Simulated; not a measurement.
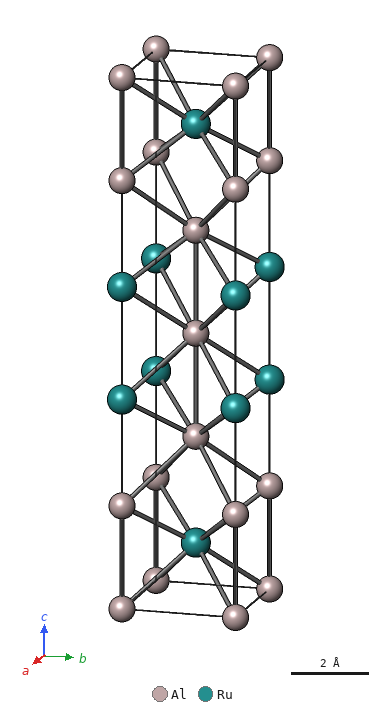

This ball-and-stick model is shown slightly off an axis. The wireframe shows the conventional unit cell.

Al3Ru2, space group I4/mmm (No. 139), a = 3.102 Å, b = 3.102 Å, c = 14.360 Å, α = 90.00°, β = 90.00°, γ = 90.00°. The model was built from a structure listed in the Materials Project. Earlier steps of the study may have refined or changed the cell and positions. The program was used for an electronic-structure calculation on it.

This one geometry was computed with an electronic-structure code (DFT, plane waves, PAW) at three levels of theory: r2SCAN, PBE and LDA.

### Which level gives the highest pressure at this volume, and what does that say about its equilibrium volume?

Highest: PBE (0.0 GPa), which points to the largest equilibrium volume. Lowest, with the smallest volume: LDA (-9.1 GPa). Levels within 0.5 GPa of each other can't be told apart.

### How does the band gap change with the level of theory?

All levels give a metal.

### Collect the results in a table.

| level | cutoff (eV) | k-mesh of the run's cell | gap (eV) | pressure (GPa) |
| --- | --- | --- | --- | --- |
| r2SCAN | 500 | 16×16×16 | metal | -4.1 |
| PBE | 420 | 16×16×16 | metal | 0.0 |
| LDA | 420 | 16×16×16 | metal | -9.1 |

Gaps are taken on the k-mesh or band path of each run.

Wall times with 5 atoms in the input: LDA single point, 6.4 min on one thread of Intel Xeon at 2.5 GHz (Skylake/Cascade Lake); PBE single point, 6.8 min on one thread of AMD EPYC 7571; r2SCAN single point, 11 min on one thread of Intel Xeon at 2.5 GHz (Skylake/Cascade Lake). The times give a sense of scale, and aren't a controlled comparison. The hosts were shared, so the times are rough. The program was a development build.
